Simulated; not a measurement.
```cif
data_structure
_symmetry_space_group_name_H-M 'P 1'
_symmetry_Int_Tables_number 1
_cell_length_a 4.1006
_cell_length_b 4.1006
_cell_length_c 4.7712
_cell_angle_alpha 90.000
_cell_angle_beta 90.000
_cell_angle_gamma 120.000
_cell_volume 69.48
loop_
_atom_site_label
_atom_site_type_symbol
_atom_site_fract_x
_atom_site_fract_y
_atom_site_fract_z
_atom_site_occupancy
Si1 Si 0.33333 0.66667 0.75000 1
Si2 Si 0.66667 0.33333 0.25000 1
Ni1 Ni 0.00000 0.00000 0.00000 1
Ni2 Ni 0.00000 0.00000 0.50000 1
Ni3 Ni 0.33333 0.66667 0.25000 1
Ni4 Ni 0.66667 0.33333 0.75000 1
```

Space group P6₃/mmc; changed on purpose from its base cell (biaxial strain in the a-b plane, c and atoms relaxed: +6.0 %); computed pressure about −16 GPa in this cell; computed without spin polarisation.

The calculation used DFT PBEsol, scalar-relativistic, plane waves, PAW.

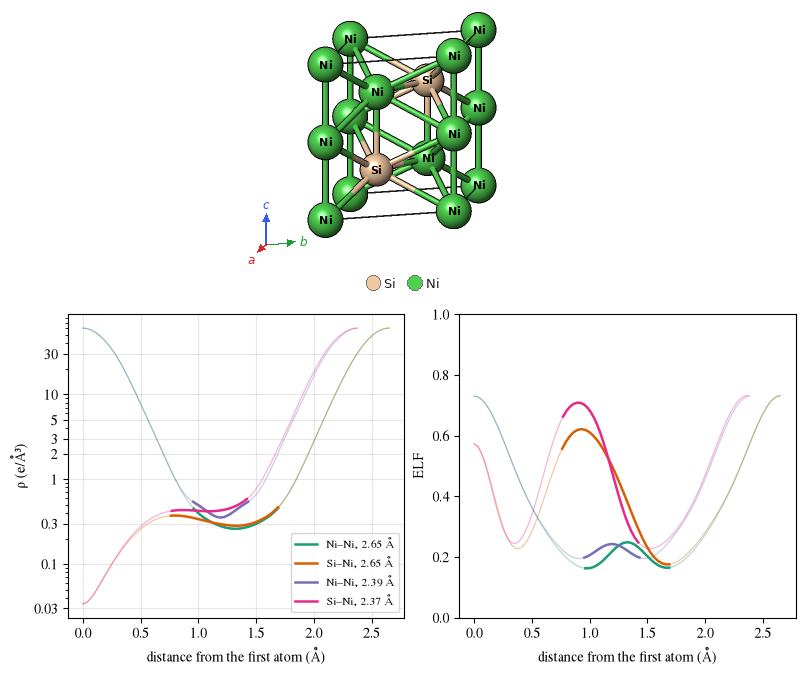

SiNi₂. Valence charge density (pseudo) and ELF along straight lines between neighbouring atoms. Thin, pale parts lie inside the atomic spheres. The structure is drawn too.

Core electrons are frozen (PAW), and the valence fields are smoothed inside the atomic spheres.

Q: Compare the contacts.

A: Ni–Ni (2.65 Å): ρ at the midpoint is about 0.26 e/Å³; the ELF is about 0.25 at the midpoint; no shared electron pair shows on this line.
Si–Ni (2.65 Å): ρ at the midpoint is about 0.28 e/Å³; the ELF peaks at about 0.60 in the valence shell of Si, 0.9 Å from its nucleus, and is about 0.40 at the midpoint.
Ni–Ni (2.39 Å): the density is about 0.35 e/Å³ at the midpoint; the ELF is about 0.25 at the midpoint (no shared electron pair shows on this line).
Si–Ni (2.37 Å): ρ is about 0.43 e/Å³ halfway; the ELF peaks at about 0.70 in the valence shell of Si, 0.9 Å from its nucleus, and is about 0.50 at the midpoint.

The PBEsol cell relaxation behind this (6 atoms in its input) took 1.7 min of wall time on one thread of Arm Neoverse V2, with a peak memory of 0.51 GiB. Command: `dft run input.yaml --threads 1 --pin off --max-ram 2560MiB --backend cpu --events-out ev --progress --plain --runs-dir out`. The host was shared, and the program was a development build.
